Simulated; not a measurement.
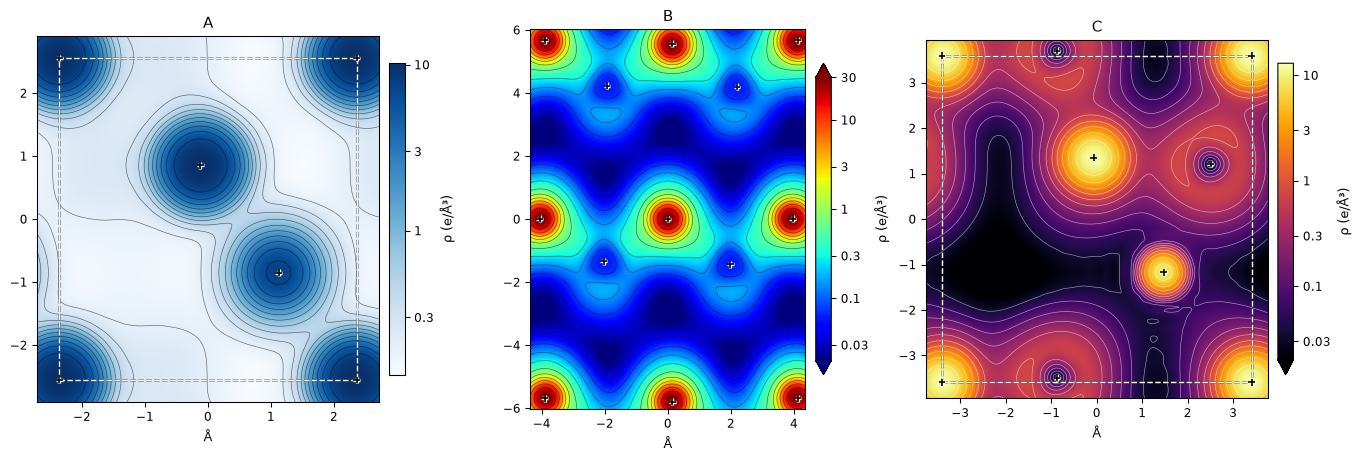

The valence pseudo-density of 3 systems, each on a plane through atoms (crosses mark nuclei in the plane).

Method: DFT PBEsol, scalar-relativistic, plane waves, PAW.

System 1: Ti2O, the (110) plane of the conventional cell. Space group P-3m1; computed without spin polarisation.

```
CELL_PARAMETERS angstrom
2.95295 0.00000 0.00000
-1.47648 2.55733 0.00000
0.00000 0.00000 4.72373
ATOMIC_POSITIONS crystal
Ti 0.66667 0.33333 0.26267
Ti 0.33333 0.66667 0.73733
O 0.00000 0.00000 0.00000
```

System 2: Al8As8H (cell charge +1, with a compensating background) (cell with a defect), the (101̄) plane of the calculation cell. 

```xyz
17
Lattice="0.0000 5.6758 -5.6758 5.6758 5.6758 0.0000 5.6758 0.0000 -5.6758" Properties=species:S:1:pos:R:3 pbc="T T T"
Al    2.8535    2.8177   -5.6408
Al    5.7478    5.7490   -5.6083
Al    3.0712    5.7947   -8.2823
Al    5.6135    8.3282   -8.4663
Al    0.0347    2.8175   -2.8275
Al    2.8756    5.6035   -2.8036
Al    5.6930   11.1868   -5.6585
Al    2.8822    8.3242   -5.7455
As    1.3577    1.2984   -1.4270
As    4.2617    4.1411   -1.4142
As    1.4636    4.2058   -4.2145
As    4.2751    7.0626   -4.1883
As    4.2557    1.3027   -4.3150
As    6.9586    3.9397   -4.3966
As    4.3829    4.2134   -6.9714
As    7.1700    7.0634   -7.0771
H     8.0604    9.9201   -8.9985
```

System 3: LiIn6P6 (cell charge +1, with a compensating background) (cell with a defect), the (001) plane of the calculation cell. 

```yaml
crystal:
  lattice:
    - [0.00000, 0.00000, 6.81099]
    - [0.00000, 7.18573, 0.00000]
    - [-6.22303, -3.59287, 0.00000]
  atoms:
    - { symbol: In, position: [0.52114, 0.33961, 0.33988] }
    - { symbol: In, position: [0.52113, 0.00233, 0.66532] }
    - { symbol: In, position: [0.52112, 0.66504, 0.00260] }
    - { symbol: In, position: [0.01122, 0.65242, 0.65270] }
    - { symbol: In, position: [0.01122, 0.35219, 0.00258] }
    - { symbol: In, position: [0.01122, 0.00230, 0.35246] }
    - { symbol: P, position: [0.89236, 0.32453, 0.32480] }
    - { symbol: P, position: [0.89234, 0.00230, 0.68036] }
    - { symbol: P, position: [0.89233, 0.68009, 0.00258] }
    - { symbol: P, position: [0.38864, 0.67141, 0.67168] }
    - { symbol: P, position: [0.38863, 0.33324, 0.00260] }
    - { symbol: P, position: [0.38863, 0.00233, 0.33352] }
    - { symbol: Li, position: [0.23686, 0.00230, 0.00258] }
```

Question: Match each panel to its system.

Answer: Panel A is system 1, Ti2O: the plane holds Ti and O. Ti–O (2.11 Å): ρ is about 0.46 e/Å³ halfway. Panel B is system 2, Al8As8H: the plane holds Al and As. Panel C is system 3, LiIn6P6: the plane holds In, P and Li. In–P (2.49 Å): the density is about 0.49 e/Å³ at the midpoint.

Wall-clock times: PBEsol relaxation (2 runs, 13 to 17 atoms), 14 to 46 s each on 4 threads of Intel Xeon Platinum 8581C (Emerald Rapids); PBEsol cell relaxation (3 atoms), 80 s on one thread of Arm Neoverse V2. Launch command of the longest: `dft run input.yaml --threads 1 --pin off --max-ram 2560MiB --backend cpu --events-out ev --progress --plain --runs-dir out`. The times give a sense of scale, and aren't a controlled comparison. The hosts were shared, so the times are rough. The program was a development build.
